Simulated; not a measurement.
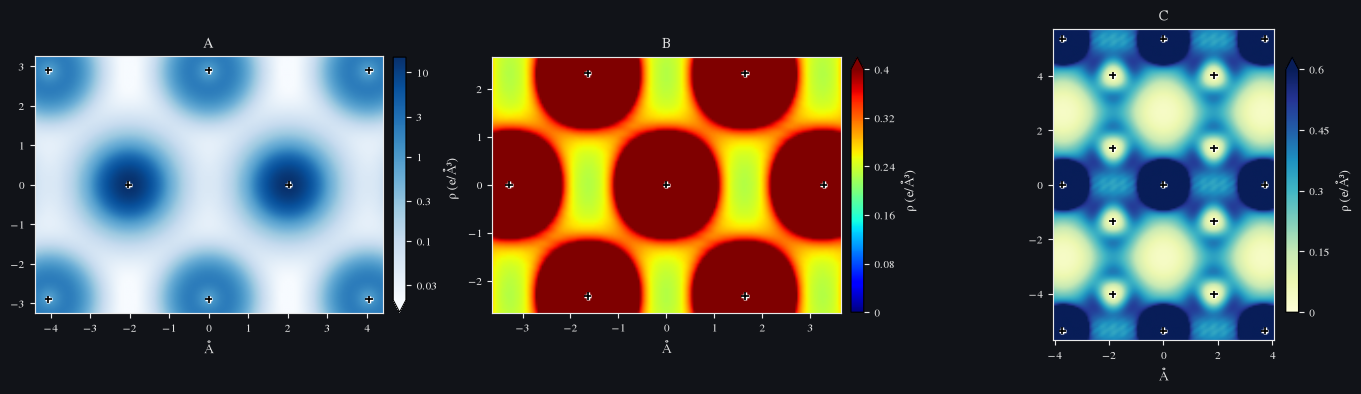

The valence charge density (pseudo) of 3 systems, each on a plane through atoms (crosses mark nuclei in the plane).

The calculation used an electronic-structure code, DFT, PBEsol, PAW with the program's default frozen-core files, scalar-relativistic.

System 1: RbAu, the (110) plane of the conventional cell. Space group P4/mmm; changed on purpose from its base cell (zz strain of -1 %, PAW files).

```yaml
crystal:
  lattice:
    - [4.09800, 0.00000, 0.00000]
    - [0.00000, 4.09800, 0.00000]
    - [0.00000, 0.00000, 4.05702]
  atoms:
    - { symbol: Rb, position: [0.50000, 0.50000, 0.50000] }
    - { symbol: Au, position: [0.00000, 0.00000, 0.00000] }
```

System 2: Ta, the (011̄) plane of the conventional cell. Space group Im-3m; computed without spin polarisation.

```
Ta
1.0
     3.28039    0.00000    0.00000
     0.00000    3.28039    0.00000
     0.00000    0.00000    3.28039
Ta
2
Cartesian
  0.0000 0.0000 0.0000
  1.6402 1.6402 1.6402
```

System 3: CoSi$_{2}$, the (100) plane of the conventional cell. Space group I4/mmm; changed on purpose from its base cell (equal xx and yy strain of -2 %, PAW files); computed pressure about 2 GPa in this cell; the program warned that a starting moment wasn't kept; spin-polarised, but the moments vanished.

```
CELL_PARAMETERS angstrom
2.62885 -2.62885 0.00000
2.62885 2.62885 0.00000
0.00000 0.00000 5.36500
ATOMIC_POSITIONS crystal
Co 0.00000 0.00000 0.00000
Co 0.50000 0.50000 0.50000
Si 0.00000 0.50000 0.25000
Si 0.50000 0.00000 0.75000
Si 0.50000 0.00000 0.25000
Si 0.00000 0.50000 0.75000
```

Q: Which map belongs to which system?

A: Panel A is system 1, RbAu: the plane holds Rb and Au. Rb–Au (3.54 Å): the density is about 0.08 e/Å³ at the midpoint. Panel B is system 2, Ta: the plane holds Ta. Ta–Ta (2.84 Å): the density is about 0.32 e/Å³ at the midpoint. Panel C is system 3, CoSi$_{2}$: the plane holds Co and Si. Co–Si (2.29 Å): ρ at the midpoint is about 0.52 e/Å³.

Time and hardware: 3 timed runs behind this took 3.4 to 16 s of wall time each, on one thread of Arm Neoverse V2. Launch command of the longest: `dft run input.yaml --threads 1 --pin off --max-ram 6144MiB --backend cpu --events-out ev --progress --plain --runs-dir out`. The hosts were shared, so the times are rough. The program was a development build.
